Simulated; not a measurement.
Input

```
crystal:
  lattice:
    - [5.9506164682, 0.0, 0.0]
    - [0.0, 5.9506164682, 0.0]
    - [0.0, 0.0, 22.3115818854]
  atoms:
    - { symbol: Mg, position: [0.25, 0.25, 0.3585581713] }
    - { symbol: Mg, position: [0.25, 0.75, 0.3585581713] }
    - { symbol: Mg, position: [0.75, 0.25, 0.3585581713] }
    - { symbol: Mg, position: [0.75, 0.75, 0.3585581713] }
    - { symbol: O, position: [0.5, 0.5, 0.3585581713] }
    - { symbol: O, position: [0.5, 0.0, 0.3585581713] }
    - { symbol: O, position: [0.0, 0.5, 0.3585581713] }
    - { symbol: O, position: [0.0, 0.0, 0.3585581713] }
    - { symbol: Mg, position: [0.5, 0.5, 0.4528527238] }
    - { symbol: Mg, position: [0.5, 0.0, 0.4528527238] }
    - { symbol: Mg, position: [0.0, 0.5, 0.4528527238] }
    - { symbol: Mg, position: [0.0, 0.0, 0.4528527238] }
    - { symbol: O, position: [0.75, 0.75, 0.4528527238] }
    - { symbol: O, position: [0.75, 0.25, 0.4528527238] }
    - { symbol: O, position: [0.25, 0.75, 0.4528527238] }
    - { symbol: O, position: [0.25, 0.25, 0.4528527238] }
    - { symbol: Mg, position: [0.75, 0.75, 0.5471472762] }
    - { symbol: Mg, position: [0.75, 0.25, 0.5471472762] }
    - { symbol: Mg, position: [0.25, 0.75, 0.5471472762] }
    - { symbol: Mg, position: [0.25, 0.25, 0.5471472762] }
    - { symbol: O, position: [0.0, 0.0, 0.5471472762] }
    - { symbol: O, position: [0.0, 0.5, 0.5471472762] }
    - { symbol: O, position: [0.5, 0.0, 0.5471472762] }
    - { symbol: O, position: [0.5, 0.5, 0.5471472762] }
    - { symbol: Mg, position: [0.0, 0.0, 0.6414418287] }
    - { symbol: Mg, position: [0.0, 0.5, 0.6414418287] }
    - { symbol: Mg, position: [0.5, 0.0, 0.6414418287] }
    - { symbol: Mg, position: [0.5, 0.5, 0.6414418287] }
    - { symbol: O, position: [0.25, 0.25, 0.6414418287] }
    - { symbol: O, position: [0.25, 0.75, 0.6414418287] }
    - { symbol: O, position: [0.75, 0.25, 0.6414418287] }
    - { symbol: O, position: [0.75, 0.75, 0.6414418287] }
basis:
  ecutwfc: 420
kpoints:
  mp_grid: { grid: [3, 3, 1] }
hamiltonian:
  xc: pbe
  dispersion: d3bj
scf:
  occupations: { method: gaussian, width: 0.05 }
output:
  forces: true
  eigenvalues: true
  write_density: true
  write_potential: true
  elf: true
  volumetric_format: npy
relax:
  adjacent_minimum: "off"
  f_tol: 0.03
  max_steps: 70
  constraints: [{ sites: [0, 1, 2, 3, 4, 5, 6, 7, 8, 9, 10, 11, 12, 13, 14, 15] }]
efield:
  axis: 3
  dipole_correction: true
  ramp_width: 0.04
```

Run with:

```sh
dft run input.yaml --threads 4 --pin off --max-ram 10240MiB --backend cpu --events-out ev --progress --plain --runs-dir out
```

The fields are those of the run's last geometry, not of the input's.

Relaxed with some atoms or directions held in place (force components of up to 0.5 eV/Å remain).

Computed with DFT PBE+D3(BJ), scalar-relativistic, plane waves, PAW.

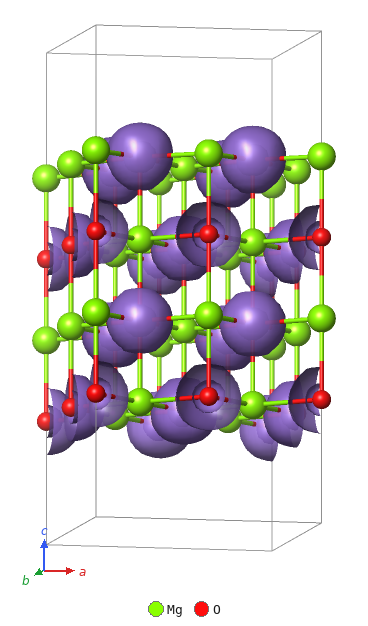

MgO (slab). Isosurface of the ELF at 0.75 (purple), seen at an oblique angle. Core shells and regions of very low density are left out. Sticks mark near contacts.

Core electrons are frozen (PAW), and the valence fields are smoothed inside the atomic spheres.

Where are the electrons localised?

The ELF exceeds this value in 16 regions wrapped around O (the valence shell of each), counted in one cell of 32 atoms. Counts are for one cell; the picture repeats the cell along the surface. Along the contacts the grid gives the following. Mg–O (2.10 Å): the ELF peaks at about 0.85 in the valence shell of O, 0.7 Å from its nucleus, and is about 0.35 at the midpoint (a closed-shell, largely ionic contact). Mg–O (2.14 Å): the ELF peaks at about 0.80 in the valence shell of O, 0.7 Å from its nucleus, and is about 0.35 at the midpoint; a largely ionic contact.

Does the calculation give a band gap?

It is gapped, with a Kohn–Sham gap of 3.4 eV at the computed k-points, an upper bound to the gap of this method.

Run time: a run of the PBE+D3(BJ) relaxation behind this (32 atoms in its input) took 41 s of wall time on 4 threads of Arm Neoverse V2, with a peak memory of 1.7 GiB. The host was shared with other jobs. The program was a development build.
